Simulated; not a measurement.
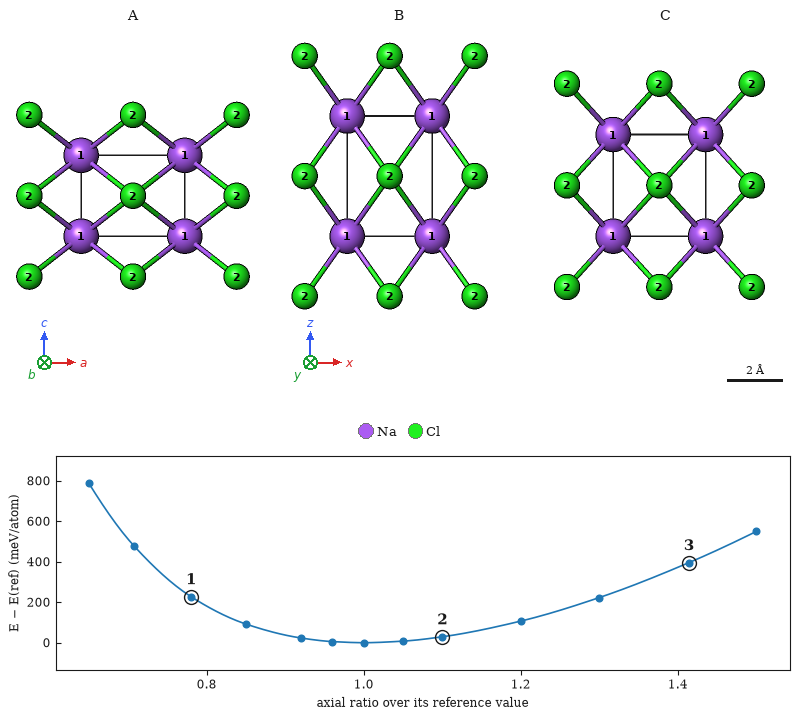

Energy scan for solid NaCl (Pm-3m), in which the ratio of the cell's length along z to its lengths across, counted as 1 for the reference, is changed at fixed volume (a tetragonal or Bain path), with the atoms kept at their fractional coordinates. x, y and z are the Cartesian axes of the input. The frames are shuffled; the numbered points of the plot belong to them. The picture is a ball-and-stick view of the cell of the calculation, seen along the b axis.

Level of theory: DFT PBEsol, scalar-relativistic, plane waves, PAW. Set-up: plane-wave cutoff 420 eV; k-point mesh 8 × 8 × 8; occupations gaussian; smearing width 0.05 eV; no spin polarisation. Energies (free energies at the smearing named) are counted from the cell as listed in its source, which wasn't relaxed.

Match the frames to the points.

Answer. Point 1 is frame A (the relative ratio 0.78, 228 meV/atom); 2 is frame C (the relative ratio 1.10, 29 meV/atom); 3 is frame B (the relative ratio 1.414, 395 meV/atom). Of the computed points the lowest is at the relative ratio 1.00, 0 meV/atom. The unrelaxed reference is under a pressure of −1.2 GPa. The distortion takes the space group from Pm-3m to P4/mmm. At the relative ratio 1.50 the cell of the drawing goes a 3.502 → 3.059 Å, b 3.502 → 3.059 Å, c 3.502 → 4.589 Å. The band gap on the mesh, 3.84 eV in the reference, closes at 0.65.

Cost: 13 of the runs behind this (PBEsol single point; inputs of 2 atoms) took 1.4 to 3.5 s of wall time each (median 2.8 s), on one thread (processor not recorded). Launch command: `dft run input.yaml --threads 1 --pin off --max-ram 1228MiB --backend cpu --events-out ev --progress --plain --runs-dir out`. The program was a development build.
